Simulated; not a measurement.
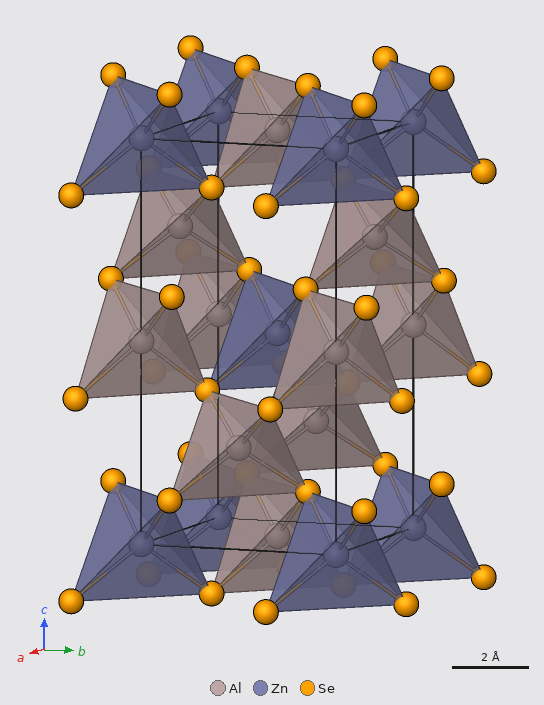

An orthographic polyhedral view of the structure, slightly off an axis. Thin lines show the conventional unit cell, with boundary atoms drawn in all their periodic places. Some neighbours outside the box are added.

Al$_{2}$ZnSe$_{4}$, space group I-4 (No. 82), a = 5.573 Å, b = 5.573 Å, c = 10.901 Å, α = 90.00°, β = 90.00°, γ = 90.00°. The initial geometry was a structure as deposited in the Crystallography Open Database. Earlier steps of the study may have refined or changed the cell and positions. The program was used for an electronic-structure calculation on it.

This one geometry was computed with an electronic-structure code (DFT, plane waves, PAW) at five levels of theory: PBE with spin-orbit coupling, PBE, r2SCAN, HSE06 and PBE0. It was relaxed beforehand with r2SCAN.

### Which level gives the highest pressure at this volume, and what does that say about its equilibrium volume?

Highest: PBE with spin-orbit coupling (1.8 GPa) and PBE (1.8 GPa), which points to the largest equilibrium volume. Lowest, with the smallest volume: r2SCAN (0.0 GPa), HSE06 (0.3 GPa) and PBE0 (0.2 GPa). Levels within 0.5 GPa of each other can't be told apart.

### How does the band gap change with the level of theory?

PBE with spin-orbit coupling: a gap of 2.16 eV, direct; PBE: a gap of 2.28 eV, direct; r2SCAN: a gap of 2.87 eV, direct; HSE06: a gap of 3.30 eV, direct; PBE0: a gap of 3.95 eV, direct.

### Collect the results in a table.

| level | cutoff (eV) | k-mesh of the run's cell | gap (eV) | pressure (GPa) |
| --- | --- | --- | --- | --- |
| PBE with spin-orbit coupling | 420 | 6×6×6 | 2.16 | 1.8 |
| PBE | 420 | 6×6×6 | 2.28 | 1.8 |
| r2SCAN | 500 | 6×6×6 | 2.87 | 0.0 |
| HSE06 | 420 | 4×4×4 | 3.30 | 0.3 |
| PBE0 | 420 | 4×4×4 | 3.95 | 0.2 |

Gaps are taken on the k-mesh, the band path or extra points of each run.

Cost: 5 timed runs behind this (inputs of 7 atoms) took 23 s to 1.8 min of wall time each (median 30 s), on 2 threads of AMD EPYC 7R13 (Zen 3), plus one NVIDIA H100 GPU for 3 of the runs. Of these: PBE band structure, 23 s on 2 threads; r2SCAN single point, 30 s on 2 threads; PBE0 single point, 62 s on one NVIDIA H100 GPU, with 2 threads; HSE06 single point, 1.8 min on one NVIDIA H100 GPU, with 2 threads. The times give a sense of scale, and aren't a controlled comparison. The hosts were shared with other jobs. The program was a development build.
